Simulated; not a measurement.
BaMg₂As₂ and related structures: several calculations on one system

**1. Relaxation**

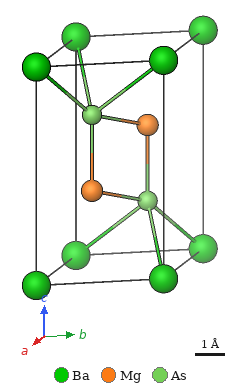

Starting structure of solid BaMg2As2 (set up in P-3m1). The picture is a ball-and-stick view of the cell of the calculation, seen slightly off an axis.

Computed with DFT PBE, scalar-relativistic, plane waves, PAW.

The input:
```yaml
crystal:
  lattice:
    - [4.4929835553, 0.0, 0.0]
    - [-2.2464917776, 3.8910378977, 0.0]
    - [0.0, 0.0, 7.77005598]
  atoms:
    - { symbol: Ba, position: [0.0, 0.0, 0.0] }
    - { symbol: Mg, position: [0.66666667, 0.33333333, 0.3772635] }
    - { symbol: Mg, position: [0.33333333, 0.66666667, 0.6227365] }
    - { symbol: As, position: [0.66666667, 0.33333333, 0.72476472] }
    - { symbol: As, position: [0.33333333, 0.66666667, 0.27523528] }
basis:
  ecutwfc: 420
kpoints:
  mp_grid: { grid: [6, 6, 4] }
hamiltonian:
  xc: pbe
scf:
  occupations: { method: gaussian, width: 0.02 }
output:
  forces: true
  stress: true
  eigenvalues: true
  write_density: true
  write_potential: true
  elf: true
  volumetric_format: npy
relax:
  adjacent_minimum: "off"
  f_tol: 0.005
  max_steps: 80
  cell: { stress_tol: 0.05 }
```

Command:
```bash
dft run input.yaml --threads 4 --pin off --max-ram 9216MiB --backend cpu --events-out ev --progress --plain --runs-dir out
```

What does the optimiser find from here?

Answer. The energy falls by 6.1 meV per cell of the calculation in 3 accepted moves (4 points after the start). The largest force component goes from 0.18 to 0.00032 eV/Å. Pressure: 0.47 GPa at the start and 0.01 GPa at the end. At 1 point the geometry stayed and the basis and grid were re-selected for the new cell (energy shift of 0.1 meV per cell of the calculation at most each time). The largest moves relative to the cell, 0.025 Å, are those of As4 and As5. As5 goes along −c. Largest moves by element: As 0.025 Å, Mg 0.002 Å. Ba stays in place. Cell: a = b 4.493 → 4.512 Å (+0.4 %), c 7.770 → 7.764 Å (−0.1 %). Volume +0.8 %. Some distances before and after: Mg2–As4 2.700 → 2.725 Å, Mg2–As5 2.712 → 2.729 Å, Ba1–As4 3.362 → 3.354 Å. The space group stays P-3m1 (No. 164).

History of the run:

| step | E − E(0), meV/atom | largest force component, eV/Å | pressure, GPa | volume, Å³/atom | note |
| --- | --- | --- | --- | --- | --- |
| 0 | 0.00 | 0.1811 | 0.47 | 27.168 |  |
| 1 | -0.90 | 0.1021 | -0.09 | 27.401 |  |
| 2 | -1.19 | 0.0107 | -0.01 | 27.386 |  |
| 3 | -1.20 | 0.0003 | 0.01 | 27.376 |  |
| 4 | -1.21 | 0.0003 | 0.01 | 27.376 | same geometry, new basis |

**2. Relaxation**

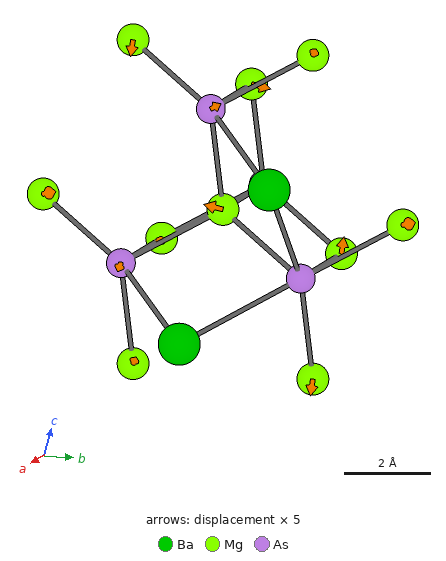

This is a relaxation of a defect cell of composition Ba$_{3}$Mg$_{8}$As$_{8}$ (cell charge −2). The starting structure is drawn; orange arrows show the displacements, magnified 5 times.

A ball-and-stick model of the atoms within 5.0 Å of the atom that moves most (axes of the conventional cell (2 times the calculation's cell)), seen slightly off an axis. Lengths and directions refer to the drawn axes.

Case: Ba vacancy, atoms relaxed.

All numbers below come from an electronic-structure code, DFT PBE, scalar-relativistic, plane waves, PAW.

Input file:
```yaml
crystal:
  lattice:
    - [-2.255902505, 3.9073377556, -7.7643931081]
    - [-2.255902505, 3.9073377556, 7.7643931081]
    - [9.0236100199, -1.0e-10, 0.0]
  atoms:
    - { symbol: Ba, position: [0.0, 0.0, 0.5] }
    - { symbol: Ba, position: [0.5, 0.5, 0.0] }
    - { symbol: Ba, position: [0.0, 0.0, 0.0] }
    - { symbol: Mg, position: [0.9781826755, 0.3551506579, 0.3333333333] }
    - { symbol: Mg, position: [0.4781826755, 0.8551506579, 0.3333333333] }
    - { symbol: Mg, position: [0.9781826755, 0.3551506579, 0.8333333333] }
    - { symbol: Mg, position: [0.4781826755, 0.8551506579, 0.8333333333] }
    - { symbol: Mg, position: [0.0218173245, 0.6448493421, 0.1666666667] }
    - { symbol: Mg, position: [0.5218173245, 0.1448493421, 0.1666666667] }
    - { symbol: Mg, position: [0.0218173245, 0.6448493421, 0.6666666667] }
    - { symbol: Mg, position: [0.5218173245, 0.1448493421, 0.6666666667] }
    - { symbol: As, position: [0.802696754, 0.5306365793, 0.3333333333] }
    - { symbol: As, position: [0.302696754, 0.0306365793, 0.3333333333] }
    - { symbol: As, position: [0.802696754, 0.5306365793, 0.8333333333] }
    - { symbol: As, position: [0.302696754, 0.0306365793, 0.8333333333] }
    - { symbol: As, position: [0.197303246, 0.4693634207, 0.1666666667] }
    - { symbol: As, position: [0.697303246, 0.9693634207, 0.1666666667] }
    - { symbol: As, position: [0.197303246, 0.4693634207, 0.6666666667] }
    - { symbol: As, position: [0.697303246, 0.9693634207, 0.6666666667] }
total_charge: -2
basis:
  ecutwfc: 420
kpoints:
  mp_grid: { grid: [4, 4, 4] }
hamiltonian:
  xc: pbe
scf:
  occupations: { method: gaussian, width: 0.05 }
output:
  forces: true
  stress: true
  eigenvalues: true
  write_density: true
  write_potential: true
  elf: true
  volumetric_format: npy
relax:
  adjacent_minimum: "off"
  f_tol: 0.02
  max_steps: 50
```

Command:
```bash
dft run input.yaml --threads 4 --pin off --max-ram 9216MiB --backend cpu --events-out ev --progress --plain --runs-dir out
```

### What did the optimiser do to the structure, and how much energy did it gain?

The largest moves, 0.099 Å, are those of Mg4, Mg5, Mg10 and Mg11. Mg5 goes roughly along [1 −2 1]. Largest moves by element: Mg 0.099 Å, As 0.061 Å. Ba stays in place. The cell stays as it was. Near-neighbour distances that change, for instance: Mg4–As17 2.729 → 2.798 Å, Mg7–As17 2.729 → 2.791 Å, Ba2–As16 3.354 → 3.312 Å, Mg4–As16 2.729 → 2.692 Å. Among the angles between lasting bonds that change: As16–Mg5–As19 111.5° → 116.3°, As13–Mg5–As17 107.4° → 104.5°. After 3 geometry steps the energy has fallen by 0.142 eV per cell of the calculation. Largest force component: 0.37 eV/Å at the start, 0.013 eV/Å at the end.

Limits of the set-up: the cell is charged, on a uniform background, and energies carry no finite-size correction.

**3. Vacancy jump**

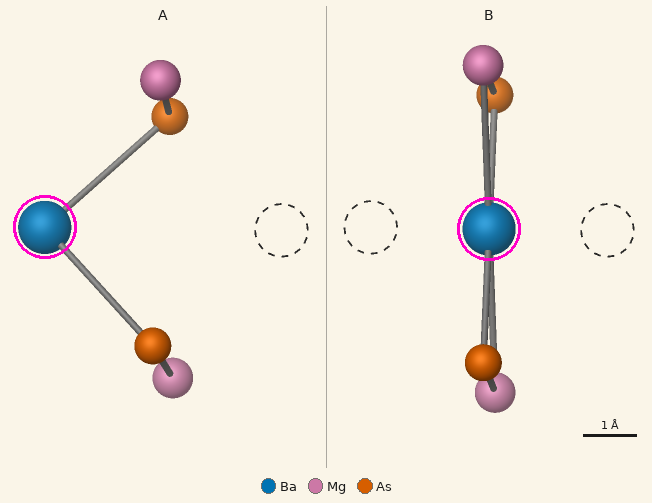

A vacancy jump of barium in BaMg$_{2}$As$_{2}$ (P-3m1 phase), in a cell of charge −2 (on a uniform background) with 19 atoms, whose images lie 9.0 Å apart. One frame is the relaxed vacancy; in the other the neighbouring Ba atom (ringed) was set half-way along its jump of 4.51 Å and all atoms were relaxed in the symmetry of that start. Dashed circles mark empty sites. The picture is a ball-and-stick view of the slice 3.8 Å thick through the jump, out to 4.7 Å from its middle, seen across the jump.

Computed with DFT PBE, scalar-relativistic, plane waves, PAW. Settings: plane-wave cutoff 420 eV; k-point mesh 4 × 4 × 4; occupations gaussian; smearing width 0.05 eV; no spin polarisation; atoms relaxed in a fixed cell; force threshold 0.02 eV/Å.

Which frame is the half-way one, and how far apart are the two in energy?

Answer. Frame B is the half-way start after relaxation. It lies 2.26 eV above the relaxed vacancy. The atom stays half-way, on the straight line. The symmetry of the start was kept and can hold it there, so for a path with one hump at the middle this is the barrier or an upper bound to it. There it has 2 As, 2 Mg as nearest neighbours, the closest at 2.95 Å. The gap on the mesh is 1.20 eV with the relaxed vacancy and 0.66 eV half-way.

Limits of the set-up: the cell is charged, on a uniform background, and energies carry no finite-size correction.

Run times: of two of the runs behind this (PBE relaxation; inputs of 19 atoms), the shorter needed 3.2 min of wall time and the longer 6.9 min, on 4 threads of Arm Neoverse V1. The hosts were shared, so the times are rough. The program was a development build.
